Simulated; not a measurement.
A series of calculations on Zr8CuSi7O32

### Relaxation

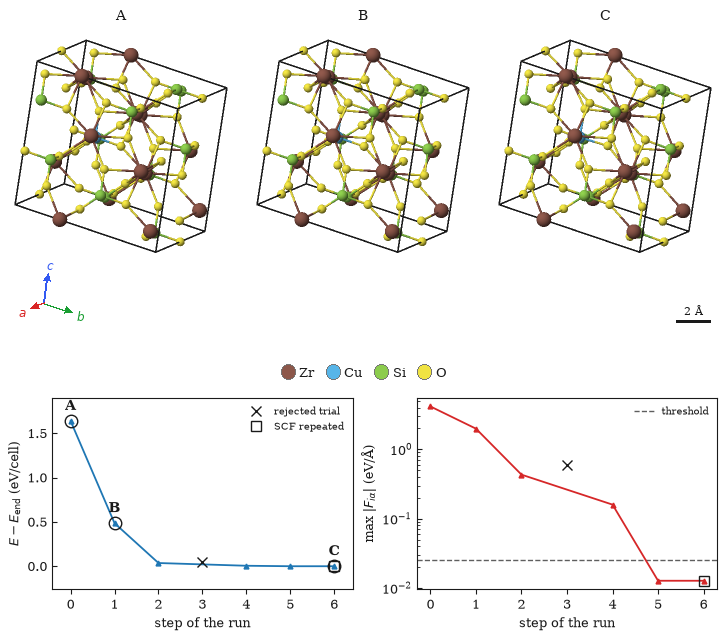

Frames of a relaxation of a defect cell of composition Zr$_{8}$CuSi$_{7}$O$_{32}$, marked on the history of the run. A ball-and-stick model of the cell of the calculation (origin shifted), seen slightly off an axis.

Case: Cu on a Si site (b), charge +0, atoms relaxed at the host's cell.

Computed with DFT PBE, scalar-relativistic, plane waves, PAW. Settings: plane-wave cutoff 420 eV; k-point mesh 2 × 2 × 2; occupations gaussian; smearing width 0.01 eV; mesh shifted by (0.5, 0.5, 0.5); collinear spin; atoms relaxed in a fixed cell; force threshold 0.025 eV/Å; at most 45 steps.

What happens along the run?

The largest moves, 0.18 Å, are those of O atoms. Largest moves by element: O 0.18 Å, Zr 0.04 Å, Si 0.04 Å. Cu stays in place. The lattice vectors keep their values. Among the contacts that change: Cu–O 1.639 → 1.799 Å, O–Zr 2.283 → 2.205 Å, O–Zr 2.153 → 2.099 Å, Cu–Zr 3.012 → 3.049 Å. Among the angles between lasting bonds that change: Zr–O–Zr 111.3° → 118.0°, Zr–O–Cu 149.7° → 143.3°, O–Cu–O 97.0° → 91.3°. The energy falls by 1.639 eV per cell of the calculation in 4 accepted moves (6 points after the start). Largest force component: 4.2 eV/Å at the start, 0.013 eV/Å at the end. The line search rejected the trial step at point 3 of the run, counted from 0. 1 step only repeated the SCF at the same geometry. From step 0 to 1: O atoms move most (0.07 Å), energy −1.153 eV per cell of the calculation. From step 1 to 6: O atoms move most (0.11 Å), energy −0.486 eV per cell of the calculation.

### Relaxation

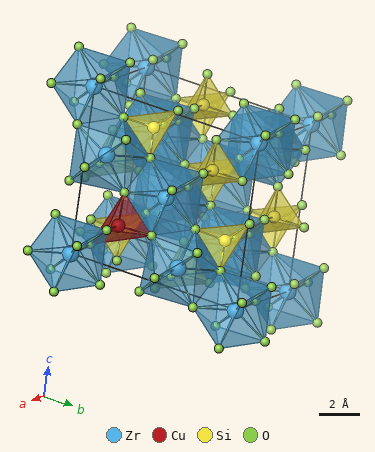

Starting structure of a defect cell of composition Zr8CuSi7O32 (cell charge −1). The picture is a polyhedral view of the cell of the calculation, seen slightly off an axis.

Case: Cu on a Si site (b), charge -1, atoms relaxed at the host's cell.

These are results of an electronic-structure code, DFT PBE, scalar-relativistic, plane waves, PAW, not measurements.

Settings: plane-wave cutoff 420 eV; k-point mesh 2 × 2 × 2; occupations gaussian; smearing width 0.01 eV; mesh shifted by (0.5, 0.5, 0.5); collinear spin; atoms relaxed in a fixed cell; force threshold 0.025 eV/Å; at most 45 steps.

```
CELL_PARAMETERS angstrom
0.00000 6.67752 -6.02347
-6.67752 0.00000 6.02347
6.67752 0.00000 6.02347
ATOMIC_POSITIONS crystal
Zr 0.00000 0.50306 0.50306
Zr 0.50000 0.25000 0.75000
Zr 0.00000 0.99694 0.99694
Zr 0.50000 0.75000 0.25000
Zr 0.50411 0.37454 0.37454
Zr 0.00000 0.12546 0.62957
Zr 0.49589 0.87043 0.87043
Zr 0.00000 0.62957 0.12546
Cu 0.00000 0.25000 0.25000
Si 0.50000 0.00000 0.50000
Si 0.00000 0.75000 0.75000
Si 0.50000 0.50000 0.00000
Si 0.00000 0.87896 0.37484
Si 0.49588 0.62104 0.62104
Si 0.00000 0.37484 0.87896
Si 0.50412 0.12516 0.12516
O 0.31659 0.82050 0.31620
O 0.81634 0.56895 0.56895
O 0.31659 0.31620 0.82050
O 0.80743 0.04933 0.04933
O 0.00000 0.69799 0.38047
O 0.49452 0.43868 0.62243
O 0.00000 0.19241 0.87725
O 0.50548 0.94416 0.12791
O 0.00000 0.87725 0.19241
O 0.49452 0.62243 0.43868
O 0.00000 0.38047 0.69799
O 0.50548 0.12791 0.94416
O 0.19257 0.24190 0.24190
O 0.68341 0.99962 0.50391
O 0.18366 0.75261 0.75261
O 0.68341 0.50391 0.99962
O 0.50429 0.18380 0.50038
O 0.00000 0.93105 0.74739
O 0.49571 0.67950 0.99609
O 0.00000 0.45067 0.25810
O 0.18375 0.06132 0.55584
O 0.68248 0.80201 0.80201
O 0.18375 0.55584 0.06132
O 0.68484 0.30759 0.30759
O 0.81625 0.87757 0.37209
O 0.31516 0.62275 0.62275
O 0.81625 0.37209 0.87757
O 0.31752 0.11953 0.11953
O 0.00000 0.25810 0.45067
O 0.49571 0.99609 0.67950
O 0.00000 0.74739 0.93105
O 0.50429 0.50038 0.18380
```

Question: What does the optimiser find from here?

Answer: Over 3 accepted moves (4 points after the start) the energy falls by 0.261 eV per cell of the calculation. The largest force component goes from 1.2 to 0.019 eV/Å. 1 step only repeated the SCF at the same geometry. The largest moves, 0.065 Å, are those of O20, O29, O36 and O45. O29 goes along [−1 −2 −2]. Largest moves by element: O 0.065 Å, Zr 0.058 Å, Si 0.027 Å. Cu stays in place. The cell stays as it was. Near-neighbour distances that change, for instance: Zr1–O36 2.205 → 2.153 Å, Zr5–O18 2.135 → 2.180 Å, Zr5–O29 2.099 → 2.060 Å, Cu9–O20 1.799 → 1.828 Å. Among the angles between lasting bonds that change: O20–Cu9–O29 91.3° → 87.6°, Zr7–O20–Cu9 143.3° → 140.5°, Zr3–O44–Zr5 111.0° → 108.4°.

After the run, drawn alike:

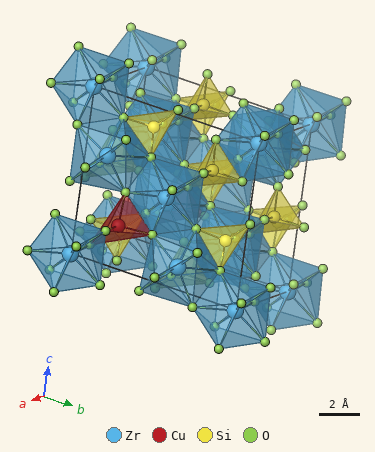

Limits of the set-up: the cell is charged, on a uniform background, and energies carry no finite-size correction.

### Defect

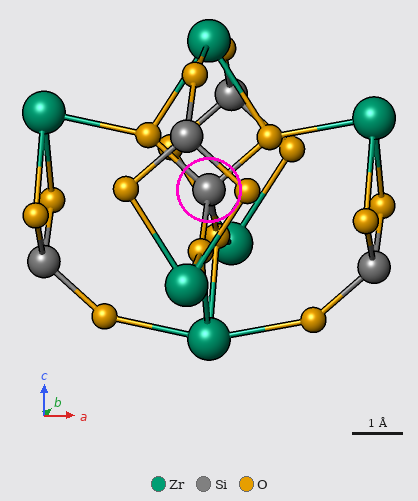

Perfect ZrSiO4. The picture is a ball-and-stick view of the atoms within 3.8 Å of one point, seen from a free direction.

Method: DFT PBE, scalar-relativistic, plane waves, PAW. Settings: plane-wave cutoff 420 eV; k-point mesh 2 × 2 × 2; occupations gaussian; smearing width 0.01 eV; mesh shifted by (0.5, 0.5, 0.5); collinear spin. The cell is small and the k-mesh coarse, so the numbers are rough. A uniform background neutralises the charged cell. The axes drawn are those of the host's conventional cell.

A silicon atom is replaced by copper at the ringed place, in charge state +1. The supercell has 48 sites, and the atoms are relaxed at the host's cell.

> How do the neighbours respond?

In the host the Si atom has 4 O at 1.64 Å; the Cu atom ends with 4 O at 1.79 Å. Of the host's atoms, an oxygen atom moves furthest from its site, by 0.17 Å. The cell's net moment is 4.00 μB.

The relaxed defect, seen from the same direction:

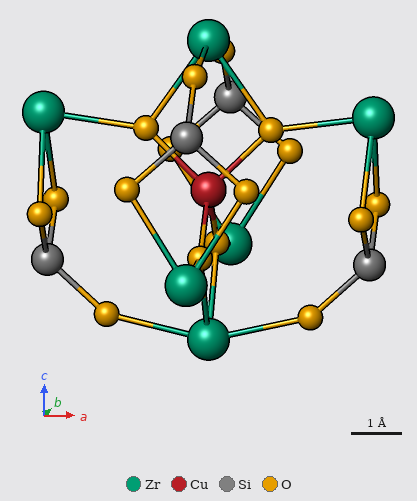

Wall time of the runs with 48 atoms in the input, where recorded: PBE single point, 15 s on 4 threads of Arm Neoverse N1; PBE relaxation (3 runs), 1.8 to 2.8 min each on 4 threads of Intel Xeon at 2.6 GHz (Ice Lake). Launch command: `dft run input.yaml --threads 4 --pin off --max-ram 10240MiB --backend cpu --events-out ev --progress --plain --runs-dir out`. The times give a sense of scale, and aren't a controlled comparison. The machines were shared, and the program was a development build.
